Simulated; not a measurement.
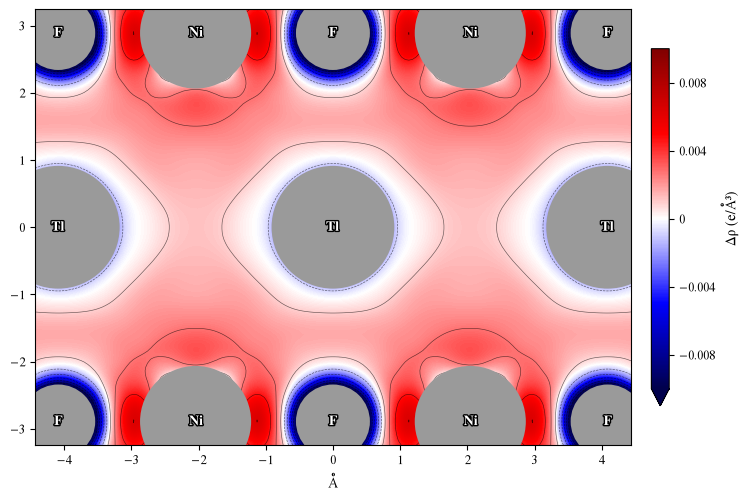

TlNiF$_{3}$: difference of two self-consistent densities at the same geometry, ρ(PBEsol+U) − ρ(PBE+U), on the (110) plane of the conventional cell. Grey discs cover the cores, where the PAW densities can't be compared. Cores are masked to 0.9 Å (Tl), 0.8 Å (Ni) and 0.6 Å (F).

Space group Pm-3m; spin-polarised. Effective Hubbard U: 6.2 eV on Ni d. Spin-orbit coupling, left out here, splits and shifts the levels of such heavy elements, by tenths of an eV up to several eV. The cell comes from a database of computed structures, not from a measurement.

Both runs: unnamed code, scalar-relativistic, plane waves and PAW, same cutoff, k-points and PAW files (made with PBE).

```yaml
crystal:
  lattice:
    - [4.08736, 0.00000, 0.00000]
    - [0.00000, 4.08736, 0.00000]
    - [0.00000, 0.00000, 4.08736]
  atoms:
    - { symbol: Tl, position: [0.50000, 0.50000, 0.50000] }
    - { symbol: Ni, position: [0.00000, 0.00000, 0.00000] }
    - { symbol: F, position: [0.50000, 0.00000, 0.00000] }
    - { symbol: F, position: [0.00000, 0.50000, 0.00000] }
    - { symbol: F, position: [0.00000, 0.00000, 0.50000] }
```

What differs between the two levels of theory?

Answer. Against PBE+U, and outside the masked cores, the largest gain, 0.006 e/Å³, lies 0.9 Å from a nickel nucleus and 1.1 Å from a fluorine one, and the largest loss lies at the edge of the masked core of F. Bader charges are Tl +0.87, Ni +1.47 and F −0.78 e with PBE+U and Tl +0.86, Ni +1.46 and F −0.77 e with PBEsol+U. At this volume the pressure is 6 GPa with PBE+U and 0 GPa with PBEsol+U. The gap on the mesh is 3.29 eV with PBE+U and 3.11 eV with PBEsol+U. The integrated |spin density| goes from 2.0 to 2.0 μB in the cell of the calculation.

Run times: 40 s (PBEsol+U) and 40 s (base cell), on 2 threads of Arm Neoverse N1, with other jobs on the host.
